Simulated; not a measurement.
# SiO2 (Ima2): notebook

Aim: see how the results for SiO2 move with the level of theory and the settings. Levels: LDA, r2SCAN. Tasks: band structure.

Everything below comes from runs of the program. Logs are shortened: lines on timing, memory, paths and dates and some standing lists are left out, and cuts for length are marked.

**1. Starting point**

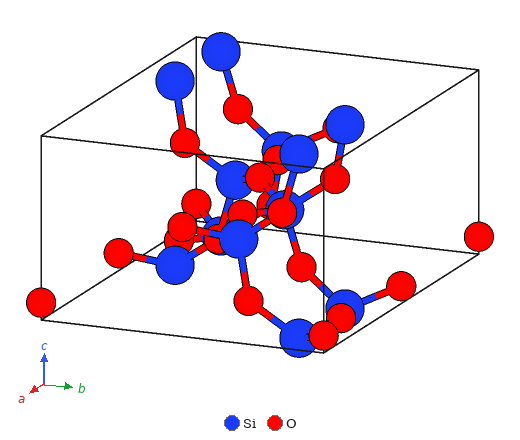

The structure, seen slightly off an axis (silicon blue, oxygen red).

**2. Band structure, LDA**

Input file input.yaml:

```yaml
crystal:
  lattice:
    - [-5.1085, 3.97895, 2.47825]
    - [5.1085, -3.97895, 2.47825]
    - [5.1085, 3.97895, -2.47825]
  atoms:
    - { symbol: Si, position: [0.1434, 0.89817, 0.04157] }
    - { symbol: Si, position: [0.8566, 0.10183, 0.95843] }
    - { symbol: Si, position: [0.1434, 0.60183, 0.74523] }
    - { symbol: Si, position: [0.8566, 0.39817, 0.25477] }
    - { symbol: O, position: [0.90569, 0.90569, 0.0] }
    - { symbol: O, position: [0.90569, 0.40569, 0.5] }
    - { symbol: O, position: [0.0339, 0.70843, 0.82547] }
    - { symbol: O, position: [0.88296, 0.20843, 0.17453] }
    - { symbol: O, position: [0.12464, 0.7359, 0.23008] }
    - { symbol: O, position: [0.50582, 0.89456, 0.76992] }
    - { symbol: O, position: [0.12464, 0.39456, 0.88874] }
    - { symbol: O, position: [0.50582, 0.2359, 0.11126] }
hamiltonian:
  xc: lda
  pseudopotentials: { kind: paw }
kpoints:
  mp_grid: { grid: [6, 6, 6] }
  band_path:
    path:
      - [[0.0, 0.0, 0.0], [-0.3088360411, -0.3088360411, 0.3088360411], [-0.4071693623, -0.21050272, 0.21050272], [-0.5, 0.0, 0.0], [-0.25, -0.25, -0.25], [0.0, -0.5, 0.0], [0.3088360411, -0.6911639589, -0.3088360411], [0.5, -0.5, -0.5], [0.0, 0.0, 0.0], [-0.4016666788, 0.4016666788, -0.4016666788], [0.0, 0.0, -0.5], [-0.25, -0.25, -0.25]]
      - [[-0.5928306377, 0.21050272, -0.21050272], [-0.4016666788, 0.4016666788, -0.4016666788]]
      - [[0.4016666788, -0.4016666788, -0.5983333212], [0.5, -0.5, -0.5]]
    npoints: 10
scf:
  occupations: { method: fermi_dirac, width: 0.05 }
  n_extra_bands: 30
output:
  forces: true
  stress: true
  eigenvalues: true
  fatbands: true
```

Potentials or basis: built-in PAW.

Started as:

```console
> dft run input.yaml --threads 4 --pin off --max-ram 11264MiB --backend cpu --events-out ev --progress --plain --runs-dir out
```

Log:

```text
Warning: RAYON_NUM_THREADS=4 ignored (pool sized by the plan → 4); use --threads N
scf.n_extra_bands = 30 over 32 filled bands (N_el = 64.0): the run solves 62 bands
Engine: dft, aarch64-unknown-linux-gnu
Pseudopotentials: kind: paw
Pseudopotential: Si, paw, valence charge 4, recommended cutoff 420 eV (normal), Si.paw
Pseudopotential: O, paw, valence charge 6, recommended cutoff 420 eV (normal), O.paw
Functional definition: SPW92
  exchange = slater_x
  correlation = pw_c
Crystal: 12 atoms, lattice volume = 201.496 Å³
Basis set: ecut = 420 eV, 3965 PW (Γ)
Bands: 62, of which v1, the nominal top of the filled ones, is band 32 counted from 1 (31 counted from 0)
Symmetry: 4 space group operations
Space group: Ima2 (ITA 46), of the structure as read, at distance tolerance 5.9e-5 Å
k-points: 46 of 216 (time reversal used)
Non-local potential: Si, projectors of the file, l = 0: 2, l = 1: 2, l = 2: 2
Non-local potential: O, projectors of the file, l = 0: 2, l = 1: 2, l = 2: 1
PAW form: soft (Blöchl's): semilocal exchange-correlation on the pseudo side does not see the compensation charge
PAW frozen core: Si, regenerated for the run's functional, and the local potential with it (the file was generated under x = pbe(κ = 0.804, μ = 0.2195149727645171), c = pbe(β = 0.06672455060314922))
PAW frozen core: O, regenerated for the run's functional, and the local potential with it (the file was generated under x = pbe(κ = 0.804, μ = 0.2195149727645171), c = pbe(β = 0.06672455060314922))
PAW one-centre angular grid: Si, 110 points (default); XC on 64 Gauss nodes
PAW one-centre angular grid: O, 110 points (default); XC on 64 Gauss nodes
Initial density: superposition of atomic densities (neutral atoms: chi_scale 0, normalization atom), corrected by the library's trained network
Initial wavefunctions: pseudopotential atomic-orbital guess
Functional: x = slater, c = lda
SCF iter   1: F=—  HF=-6890.556498 eV  |F-HF|=—  |Δ(HF+E_count)|=         —  Δρ=1.13e-2  dr2=2.34e-1  ethr=1.77e-3  ⟨swp⟩=6.5  Hψ=14803  notcnv=0  defer=700
preconditioner: auto → Resta (q_TF=auto, 2.254 Å⁻¹)  ε∞=2.2  [insulator: Δε(μ)=5.512 eV  Ē_g=18.823 eV  σ=0.050 eV  W_gap=1.00  n_scr=44 (ndim 8)  ℏωp=20.9 eV  f_vac=0.319  D(μ)=0.00/eV (n_scr^D=0)  ε∞_Penn≈2.2  vacuum switching on, ρ_ref=2.6e-2 e/Å³]
SCF iter   2: F=—  HF=-6890.495398 eV  |F-HF|=—  |Δ(HF+E_count)|=   6.11e-2  Δρ=3.49e-3  dr2=8.12e-3  ethr=3.65e-4  ⟨swp⟩=2.9  Hψ=4984  notcnv=0  defer=1043
SCF iter   3: F=—  HF=-6890.494043 eV  |F-HF|=—  |Δ(HF+E_count)|=   1.36e-3  Δρ=1.36e-3  dr2=2.22e-3  ethr=1.27e-5  ⟨swp⟩=2.0  Hψ=3229  notcnv=0  defer=1043
SCF iter   4: F=—  HF=-6890.493733 eV  |F-HF|=—  |Δ(HF+E_count)|=   3.10e-4  Δρ=3.21e-4  dr2=1.33e-4  ethr=3.47e-6  ⟨swp⟩=2.6  Hψ=2766  notcnv=0  defer=1043
SCF iter   5: F=—  HF=-6890.493709 eV  |F-HF|=—  |Δ(HF+E_count)|=   2.37e-5  Δρ=5.89e-5  dr2=5.53e-6  ethr=2.08e-7  ⟨swp⟩=2.2  Hψ=3104  notcnv=0  defer=1043
SCF iter   6: F=—  HF=-6890.493627 eV  |F-HF|=—  |Δ(HF+E_count)|=   8.21e-5  Δρ=1.45e-5  dr2=3.18e-7  ethr=8.64e-9  ⟨swp⟩=2.1  Hψ=3746  notcnv=0  defer=1043
SCF iter   7: F=-6890.493627 eV  HF=-6890.493627 eV  |F-HF|=3.70e-9  |Δ(HF+E_count)|=   2.58e-8  Δρ=2.06e-6  dr2=6.57e-9  ethr=1.56e-10  ⟨swp⟩=15.0  Hψ=19267  notcnv=0
SCF 1 converged in 7 iterations: F = -6890.493627 eV  dr2 = 6.57e-9
NSCF: frozen V_eff on 133 k-points
SCF converged after 7 iterations
Free energy (F): -6890.493627 eV
Harris-Foulkes:  -6890.493627 eV  (|F-HF|=3.70e-9)
Internal energy: -6890.493627 eV  (E = F + TS)
E sigma→0 (E₀):  -6890.493627 eV
Fermi energy:    2.519429 eV
--- Per-component energies (eV) ---
  E_band       = -457.886415
  E_kinetic    = 1598.443559
  E_local      = -5709.102154  (includes V_loc(G=0)·N_el)
  E_nonlocal   = 501.057307
  E_hartree    = 2203.667717
  E_xc         = -802.267532
  E_vxc        = -938.774004  (∫ρ·V_xc dr)
  E_paw        = -3131.125470  (= ΣΔE_a)
  E_vpaw       = -316.870257  (= ΣTr[D̂ρ^β])
  E_aug_tail   = 0.021140  (compensation charges beyond the density's cutoff)
  E_ewald      = -1552.300889
  E_core_change = 1.112695  (= ΣΔE_core)
  E_smearing   = -0.000000  (= −TS)
  E_closure    = 0.000000  (closes the sum)
  Σ components = -6890.493627   (vs F -6890.493627, Δ=0.00e0)
--- Forces (eV/Å), atoms counted from 1 ---
  atom   1  Si     0.13757098    -0.09835065     0.01318011
  atom   2  Si    -0.13757098     0.09835065     0.01318011
  atom   3  Si    -0.13757098    -0.09835065     0.01318011
  atom   4  Si     0.13757098     0.09835065     0.01318011
  atom   5  O      0.00000000    -0.00000000     0.44673279
  atom   6  O      0.00000000    -0.00000000     0.44673279
  atom   7  O      0.00000000     0.08698940    -0.00910670
  atom   8  O      0.00000000    -0.08698940    -0.00910670
  atom   9  O     -0.03758897    -0.22440743    -0.23198954
  atom  10  O      0.03758897     0.22440743    -0.23198954
  atom  11  O      0.03758897    -0.22440743    -0.23198954
  atom  12  O     -0.03758897     0.22440743    -0.23198954
  max |Σ_I F_I| component: 1.45e-5 eV/Å
--- Stress (GPa, compression-positive) ---
       -2.253002       0.000000       0.000000
        0.000000      -1.730725       0.000000
        0.000000       0.000000      -2.862123
  P = ⅓ Tr σ = -2.2819 GPa (-22.819 kbar)
--- Band table (eV; the first three rows and the last of 46) ---
  k-point 0: bands = ["-19.5373", "-18.5357", "-18.0322", "-17.9818", "-17.4306", "-17.3665", "-17.3506", "-17.3037", "-8.5351", "-8.3096", "-7.8557", "-5.9937", "-5.9336", "-5.6338", "-5.6245", "-5.0962", "-3.9142", "-3.2329", "-2.9585", "-2.7179", "-2.3927", "-2.2592", "-2.2034", "-2.0365", "-1.8763", "-1.6718", "-1.6313", "-1.4515", "-1.2429", "-1.0890", "-0.8243", "-0.6619", "5.2466", "8.6942", "8.7062", "8.7632", "8.8463", "9.1453", "9.1861", "9.2821", "9.4554", "10.2871", "10.4693", "10.6234", "10.7348", "11.2421", "12.0716", "12.0827", "12.5364", "12.6740", "12.8294", "13.0363", "13.1480", "13.8242", "13.9660", "14.2271", "14.7213", "14.9431", "15.0177", "15.0408", "15.3396", "16.0234"]
  k-point 1: bands = ["-19.5059", "-18.6285", "-18.1039", "-17.8508", "-17.4189", "-17.3734", "-17.3440", "-17.3056", "-8.7293", "-8.3176", "-7.6075", "-6.0258", "-5.8964", "-5.6515", "-5.5919", "-5.1437", "-3.8945", "-3.2470", "-2.9523", "-2.7169", "-2.4135", "-2.3053", "-2.2538", "-2.0455", "-1.8883", "-1.6912", "-1.6659", "-1.3767", "-1.2631", "-1.0448", "-0.8151", "-0.6304", "5.4170", "8.2073", "8.7297", "8.7335", "8.7876", "9.1228", "9.2370", "9.5692", "9.6961", "10.0318", "10.4051", "10.6955", "10.8713", "11.3167", "11.9813", "12.1127", "12.2626", "12.4571", "12.9403", "13.2203", "13.5676", "13.6593", "13.9090", "14.0318", "14.7976", "14.9168", "14.9389", "15.1776", "15.4728", "16.1192"]
  k-point 2: bands = ["-19.4265", "-18.8075", "-18.1332", "-17.7323", "-17.3864", "-17.3805", "-17.3373", "-17.3117", "-8.9802", "-8.3131", "-7.2546", "-6.1042", "-5.8136", "-5.6617", "-5.5301", "-5.2673", "-3.8438", "-3.2836", "-2.9228", "-2.7048", "-2.5930", "-2.4037", "-2.2074", "-2.0724", "-1.9077", "-1.7686", "-1.6710", "-1.3381", "-1.2128", "-1.0222", "-0.7541", "-0.5817", "5.8703", "7.4628", "8.6309", "8.7240", "8.8274", "9.2482", "9.2749", "9.6706", "9.8240", "9.9839", "10.3799", "10.7429", "11.0528", "11.3901", "11.6659", "12.0440", "12.1249", "12.5011", "13.1245", "13.2407", "13.4439", "13.6176", "13.8433", "14.3134", "14.6774", "14.9354", "15.0414", "15.4206", "15.8036", "15.9899"]
  k-point 45: bands = ["-19.1356", "-19.0559", "-18.5209", "-17.4061", "-17.3686", "-17.3388", "-17.3297", "-17.3139", "-9.6006", "-7.6687", "-6.7182", "-6.5220", "-6.0337", "-5.6731", "-5.4911", "-5.0785", "-3.7341", "-3.5284", "-2.9347", "-2.8184", "-2.5374", "-2.4983", "-2.3627", "-2.1186", "-1.8510", "-1.7998", "-1.6075", "-1.4242", "-1.3756", "-0.9605", "-0.4889", "-0.4659", "7.1020", "7.1881", "7.8818", "8.0560", "8.6798", "8.9426", "9.7031", "10.0529", "10.1005", "10.2052", "10.3181", "10.6251", "11.3619", "11.4708", "11.5037", "11.5951", "12.4399", "12.6490", "12.7269", "12.8768", "13.2625", "13.2780", "14.1503", "14.4098", "14.5745", "14.9943", "15.2070", "15.3987", "15.5346", "15.9488"]
```

Run time: 77 s. Hardware: 4 threads of Arm Neoverse V1, shared host; peak memory 1.1 GiB.

What came out:

| Property | Result |
| --- | --- |
| Free energy | -6890.4936 eV |
| Pressure | -2.3 GPa |
| Largest force | 0.447 eV/Å |
| Band gap on the k mesh | 5.62 eV, indirect (least direct gap 5.91 eV) |
| Band gap along the path | 5.62 eV, indirect (least direct gap 5.91 eV) |

Forces on the atoms (eV/Å):
```
Si   0.138 -0.098  0.013
Si  -0.138  0.098  0.013
Si  -0.138 -0.098  0.013
Si   0.138  0.098  0.013
O    0.000  0.000  0.447
O    0.000  0.000  0.447
O    0.000  0.087 -0.009
O    0.000 -0.087 -0.009
O   -0.038 -0.224 -0.232
O    0.038  0.224 -0.232
O    0.038 -0.224 -0.232
O   -0.038  0.224 -0.232
```

Levels at the corners of the path, in eV from the valence-band top:
```tsv
point	band 29	band 30	band 31	band 32	band 33	band 34	band 35	band 36
Γ	-0.86	-0.71	-0.45	-0.28	5.62	9.07	9.08	9.14
X	-0.94	-0.90	-0.24	-0.06	8.15	8.28	8.35	8.74
L	-0.96	-0.85	-0.30	-0.03	8.06	8.34	8.40	8.66
T	-0.94	-0.78	-0.47	0.00	7.86	8.50	8.70	8.80
W	-0.91	-0.91	-0.17	-0.17	8.25	8.25	8.67	8.67
R	-0.90	-0.90	-0.17	-0.17	7.97	7.97	8.86	8.86
X1	-0.94	-0.90	-0.24	-0.06	8.15	8.28	8.35	8.74
Z	-1.00	-0.58	-0.11	-0.09	7.48	7.57	8.26	8.43
Γ	-0.86	-0.71	-0.45	-0.28	5.62	9.07	9.08	9.14
Y	-0.90	-0.61	-0.19	-0.08	7.43	7.58	7.89	8.88
S	-0.72	-0.71	-0.32	-0.19	6.68	7.31	8.98	9.08
W	-0.91	-0.91	-0.17	-0.17	8.25	8.25	8.67	8.67
L1	-0.96	-0.85	-0.30	-0.03	8.06	8.34	8.40	8.66
Y	-0.90	-0.61	-0.19	-0.08	7.43	7.58	7.89	8.88
Y1	-0.90	-0.61	-0.19	-0.08	7.43	7.58	7.89	8.88
Z	-1.00	-0.58	-0.11	-0.09	7.48	7.57	8.26	8.43
```

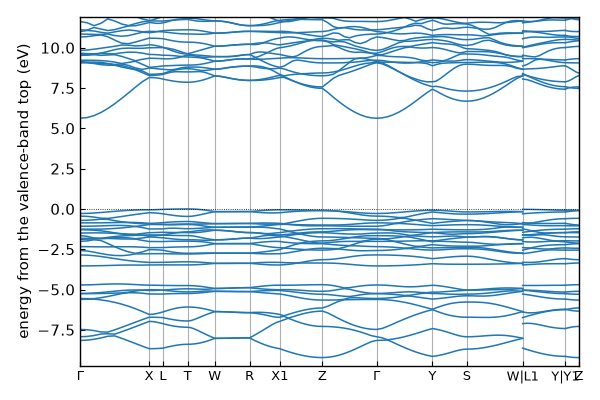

Bands along the path. Deeper bands lie below the picture.

Caveat: the pressure holds a Pulay correction of +0.6 GPa for the finite cutoff; the PAW data sets come from PBE, with cores solved anew for the run's functional, which leaves a small shift of forces and pressure.

[end of part 1 of 2]
